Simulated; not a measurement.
P

The calculation's input:

```
crystal:
  lattice:
    - [4.2729048574, 0.0640935729, 0.0]
    - [0.0640935729, 4.2729048574, 0.0]
    - [0.0, 0.0, 4.378]
  atoms:
    - { symbol: P, position: [0.0, 0.0, 0.0] }
basis:
  ecutwfc: 500
kpoints:
  mp_grid: { grid: [12, 12, 12] }
hamiltonian:
  xc: r2scan
scf:
  occupations: { method: gaussian, width: 0.15 }
output:
  forces: true
  stress: true
  eigenvalues: true
  write_density: true
  write_potential: true
  elf: true
  volumetric_format: npy
```

Launched as:

```sh
dft run input.yaml --threads 1 --pin off --max-ram 2560MiB --backend cpu --events-out ev --progress --plain --runs-dir out
```

Below, planes, directions and counts refer to the conventional cell (a = 5.95 Å, b = 6.13 Å, c = 4.38 Å, α = 90.00°, β = 90.00°, γ = 90.00°).

Space group Cmmm; changed on purpose from its base cell (strain +0.0300 x Voigt [0, 0, 0, 0, 0, 1], atoms carried along); computed pressure about −4 GPa in this cell; computed without spin polarisation.

Level of theory: DFT r2SCAN, scalar-relativistic, plane waves, PAW.

In a PAW calculation such maps are meaningful between the atoms, not at the nuclei.

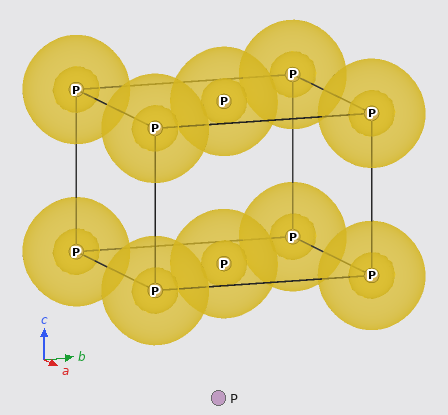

Figure 1. Isosurface of the electron localisation function at 0.7 (yellow), seen slightly off an axis. Core shells and regions of very low density are left out.

**Identify the bonds, lone pairs and shells in this picture.**

The surface consists of two regions wrapped around P (the valence shell of each), counted in one cell of 2 atoms. Regions shared between cells count once. Profiles from the grid: P–P (4.27 Å): the ELF is about 0.15 at the midpoint (no shared electron pair shows on this line). P–P (4.38 Å): the ELF is about 0.10 at the midpoint: no localised pair shows between them.

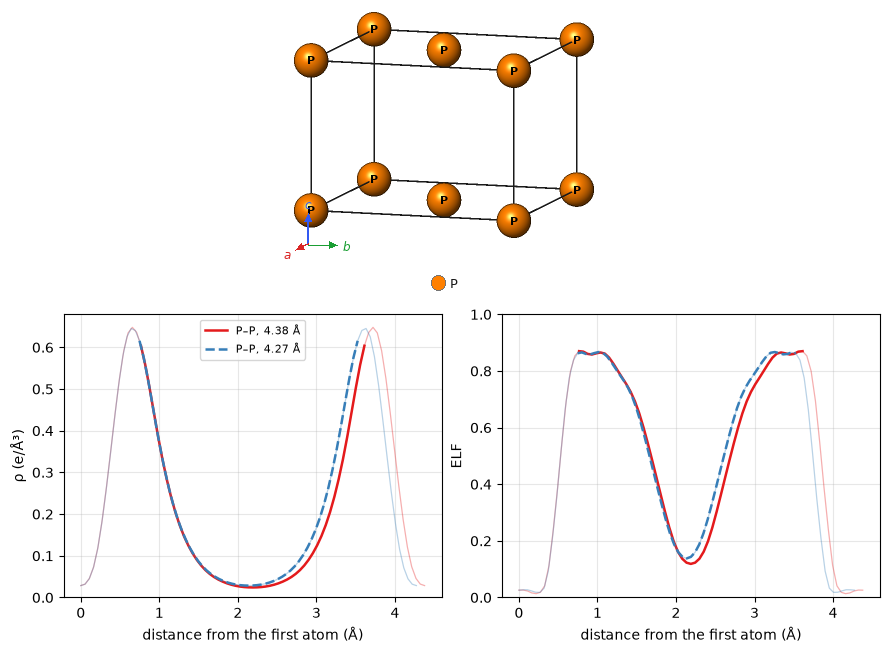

Figure 2. Valence charge density (pseudo) and ELF along straight lines between neighbouring atoms. Thin, pale parts lie inside the atomic spheres. The structure is drawn too.

**What can be read from the curves?**

P–P (4.38 Å): the density is about 0.02 e/Å³ at the midpoint; the ELF is about 0.10 at the midpoint: no shared electron pair shows on this line.
P–P (4.27 Å): ρ at the midpoint is about 0.03 e/Å³; the ELF is about 0.15 at the midpoint; no localised pair shows between them.

**Does the calculation give a band gap?**

It has no gap at the Fermi level in this calculation.

The r2SCAN single point behind this took 80 s of wall time on one thread of AMD EPYC (Zen 3), with a peak memory of 0.66 GiB. The host was shared, so the time is rough. The program was a development build.
